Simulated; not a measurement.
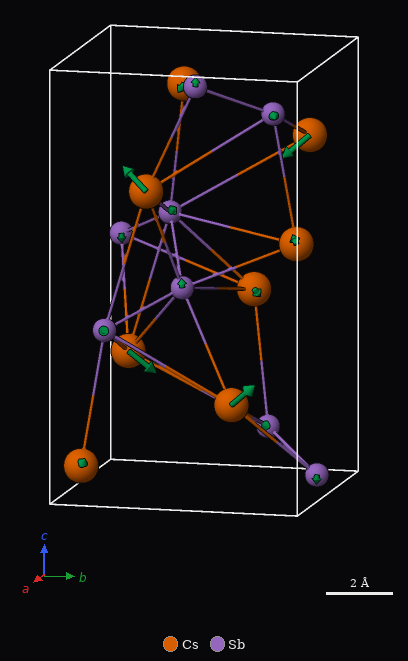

A relaxation of crystalline CsSb (built on the database structure type). The starting structure is drawn; green arrows show the displacements (the part carried along by the change of the cell is left out), 10 times their true length.

Style: ball-and-stick. Shown: the cell of the calculation, slightly off an axis.

Method: DFT, r2SCAN, plane waves, PAW. Set-up: plane-wave cutoff 500 eV; k-point mesh 4 × 4 × 2; occupations fermi dirac; smearing width 0.02 eV; no spin polarisation; cell and atoms relaxed; force threshold 0.005 eV/Å.

Question: Describe the change and its energy.

Answer: The largest moves relative to the cell, 0.12 Å, are those of Cs atoms. Largest moves by element: Cs 0.12 Å, Sb 0.03 Å. Cell: a 7.548 → 7.450 Å (−1.3 %), b 7.821 → 7.723 Å (−1.3 %), c 13.530 → 13.441 Å (−0.7 %). Volume −3.2 %. Some distances before and after: Cs–Sb 4.894 → 4.702 Å, Cs–Sb 4.950 → 4.863 Å, Cs–Sb 4.224 → 4.159 Å, Cs–Sb 3.932 → 3.871 Å. The space group stays P2_12_12_1 (No. 19). After 6 accepted moves (7 points after the start) the energy has fallen by 2.7 meV per atom. The largest force component goes from 0.12 to 0.0017 eV/Å. The pressure goes from −0.42 to 0.00 GPa. At 1 point the geometry stayed and the basis and grid were re-selected for the new cell (energy shift of less than 0.05 meV per atom at most each time). The run took 110 s on 1 × NVIDIA H100 80GB HBM3 with 2 threads of AMD EPYC 7R13 Processor (Zen 3), with other jobs on the host, peak memory 1.6 GiB.
